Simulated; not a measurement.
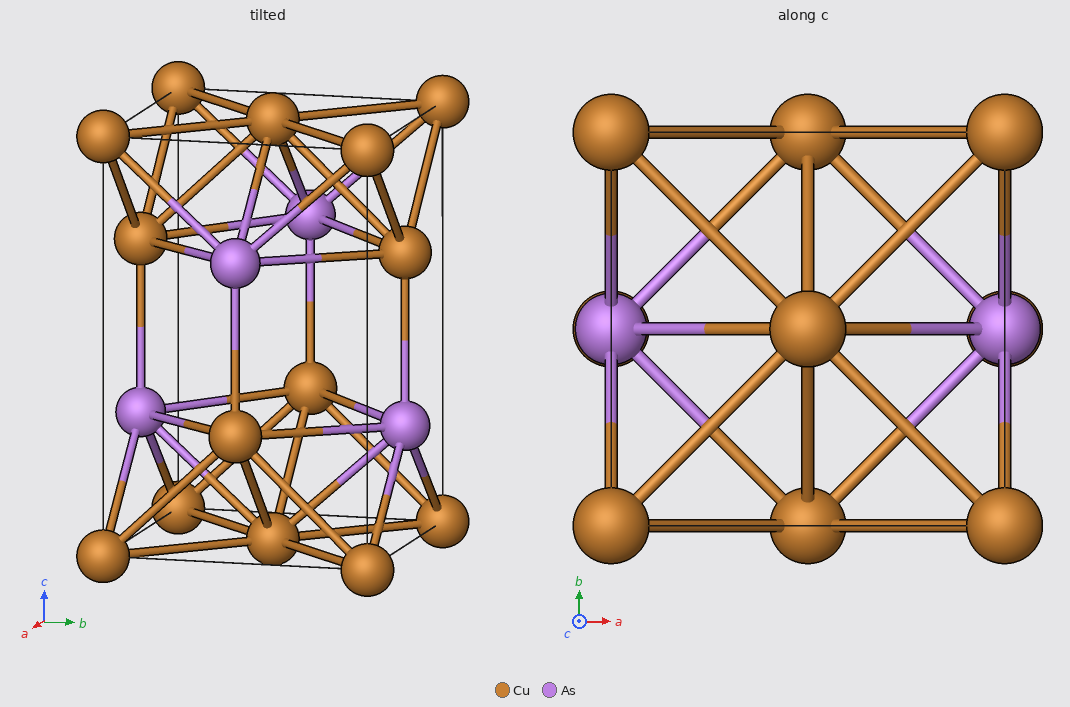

View slightly off an axis and along the c axis, drawn as a ball-and-stick model. Atoms at the boundary of the conventional unit cell (the box) are drawn once for each face, edge or corner they touch. Cell: a = 3.78 Å, b = 3.78 Å, c = 5.87 Å, α = 90.00°, β = 90.00°, γ = 90.00°.

The initial geometry was a structure as deposited in the Crystallography Open Database. Earlier steps of the study may have refined or changed the cell and positions. It was run through an electronic-structure code as a DFT input.

Q: Explain the picture.

A: The solid is Cu2As. Space group: P4/nmm (No. 129). Lattice: primitive tetragonal. The cell holds 6 atoms (4 Cu, 2 As), Z = 2. Each As atom has nine Cu at about 2.4 to 2.7 Å around it. Cu takes two kinds of site: 2a with eight Cu and four As in a cuboctahedral arrangement (about 2.6 to 2.7 Å to Cu, 2.5 Å to As); 2c with five As and four Cu (about 2.4 to 2.7 Å to As, 2.6 Å to Cu). The bonds build a three-dimensional framework.

All computed values are from DFT r2SCAN, scalar-relativistic, plane waves, PAW. Settings: plane waves to 500 eV, a 10×10×6 k-point grid, Gaussian smearing of 0.1 eV, no spin polarisation.

Q: Is it a metal or an insulator at this level of theory?

A: No gap: in this calculation bands cross the Fermi level.

Q: List the Bader charges.

A: Cu +0.17 to +0.26 e; As -0.43 e.

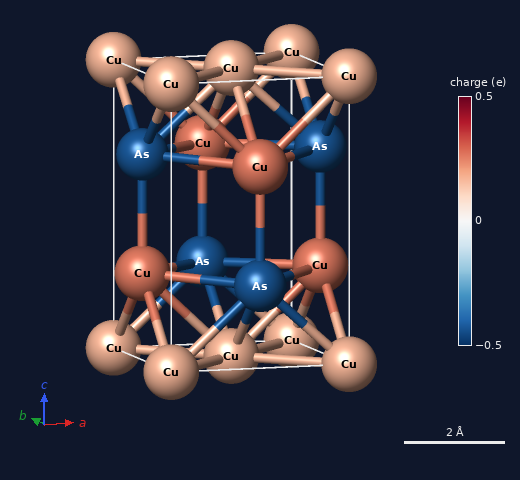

The atoms coloured by those charges. The run's cell of 6 atoms is drawn.

Q: Is this the optimised geometry for these settings?

A: Yes. All forces vanish to within 0.01 eV/Å. The pressure is 0.0 GPa, close to zero.

A run of the r2SCAN single point behind this (6 atoms in its input) took 4.3 min of wall time on one thread of Arm Neoverse V1. The command was `dft run input.yaml --threads 1 --pin off --max-ram 2560MiB --backend cpu --events-out ev --progress --plain --runs-dir out`. The host was shared, so the time is rough. The program was a development build.
